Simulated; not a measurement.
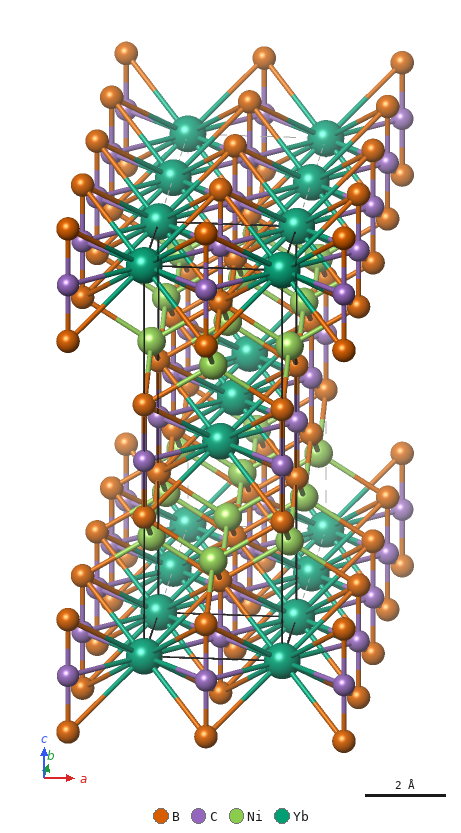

Drawn in the ball-and-stick manner and seen from a general direction. One conventional unit cell is drawn solid; the view covers 1×3×1 cells. A few atoms beyond the faces are included.

The stoichiometry is YbNi₂B₂C. The structure has I4/mmm (No. 139) symmetry and a body-centred tetragonal lattice. The cell has 12 atoms, namely 2 Yb, 4 Ni, 4 B, 2 C. Each B atom is coordinated by four Ni, four Yb and one C (about 2.1 Å to Ni, 2.9 Å to Yb, 1.5 Å to C). C bonds to four Yb and two B in a distorted octahedral arrangement (about 2.5 Å to Yb, 1.5 Å to B). Ni is surrounded by four B in a distorted tetrahedral arrangement at about 2.1 Å. The coordination shell of Yb holds eight B and four C (about 2.9 Å to B, 2.5 Å to C). Some metal-metal contacts may not be counted. The bonds build a three-dimensional framework.

The structure was taken from a structure listed in the Materials Project. The atoms were relaxed in a fixed cell with the program, DFT PBEsol, scalar-relativistic, plane waves, PAW.

Run time: the PBEsol relaxation behind this (6 atoms in its input) took 53 s (wall time) on 4 threads of Intel Xeon at 2.5 GHz (Skylake/Cascade Lake), with a peak memory of 0.9 GiB. The host was shared, and the program was a development build.
